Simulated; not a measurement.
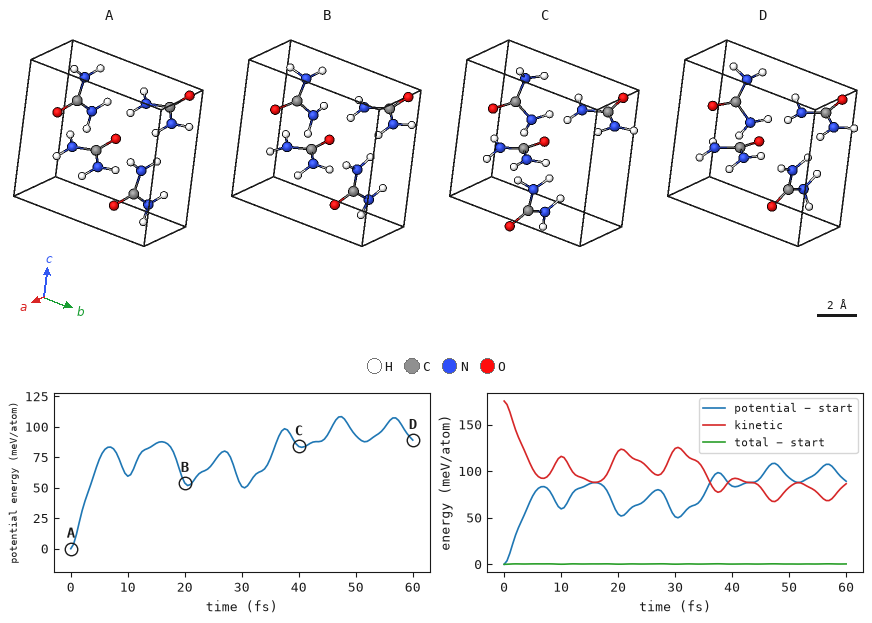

First-principles dynamics of a 32-atom cell of H$_{4}$CN$_{2}$O (set up in P-42_1m), 60 fs long. Frames (A at 0 fs, B at 20 fs, C at 40 fs, D at 60 fs) and the history of the run. Style: ball-and-stick. Shown: the reduced simulation cell, slightly off an axis. Atoms that leave the cell re-enter on the other side. Lengths and directions refer to the drawn axes.

The calculation used an electronic-structure code, DFT LDA, scalar-relativistic, plane waves, PAW. Run with plane-wave cutoff 420 eV; k-point mesh 2 × 2 × 2; Fermi-Dirac smearing 0.05 eV; constant energy (NVE); velocities drawn for 1400 K; time step 0.5 fs.

**What do the frames and curves show?**

In the second half of the run the atoms are, in the root-mean-square, this far from where they began (common drift taken out): H 0.64 Å, N 0.53 Å, O 0.44 Å, C 0.35 Å. The heavy atoms stay within a fraction of a molecule's size of their starting places; so short a run doesn't tell a liquid from a solid. The mean temperature in the second half is 698 K (standard deviation 120 K). The potential energy still changes at the end, so equilibrium isn't shown. The potential energy in the second half lies on average 88.2 meV per atom above the first frame.

The run took 5.6 min on 1 thread of Intel(R) Xeon(R) 6975P-C (Granite Rapids), with other jobs on the host, peak memory 0.71 GiB.
